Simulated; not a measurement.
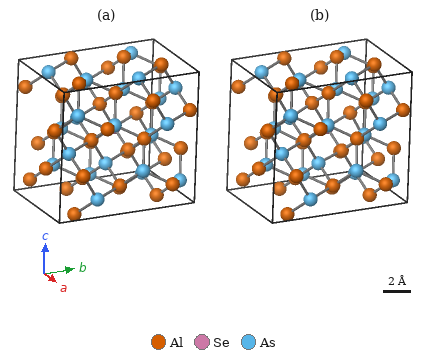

The structure of a defect cell of composition Al$_{24}$As$_{23}$Se before (left) and after (right) a relaxation, at one scale.

Style: ball-and-stick. Shown: the cell of the calculation, slightly off an axis.

Case: Se on a As site (b), charge +0, atoms relaxed at the host's cell.

All numbers below come from an electronic-structure code, DFT PBE, scalar-relativistic, plane waves, PAW. Settings: plane-wave cutoff 420 eV; k-point mesh 2 × 2 × 2; occupations gaussian; smearing width 0.01 eV; mesh shifted by (0.5, 0.5, 0.5); collinear spin; atoms relaxed in a fixed cell; force threshold 0.025 eV/Å; at most 45 steps.

### Describe what moved and what it gained.

The largest moves, 0.10 Å, are those of Al atoms. By element the largest moves are Al 0.10 Å, As 0.02 Å, Se 0.01 Å. The cell doesn't change. Some distances before and after: Al–Se 2.488 → 2.594 Å, Al–Se 2.478 → 2.576 Å, Al–As 2.478 → 2.454 Å, Al–As 2.488 → 2.469 Å. Among the angles between lasting bonds that change: Al–As–Al 109.6° → 106.8°, Al–As–Al 109.3° → 106.4°, Se–Al–As 109.6° → 106.8°. Over 2 accepted moves (3 points after the start) the energy falls by 0.167 eV per cell of the calculation. The largest force component goes from 0.82 to 0.025 eV/Å. 1 step only repeated the SCF at the same geometry. The program noted that the starting moments weren't kept. The run took 7.7 min on 4 threads of Arm Neoverse N1, on a shared host, peak memory 5.2 GiB.
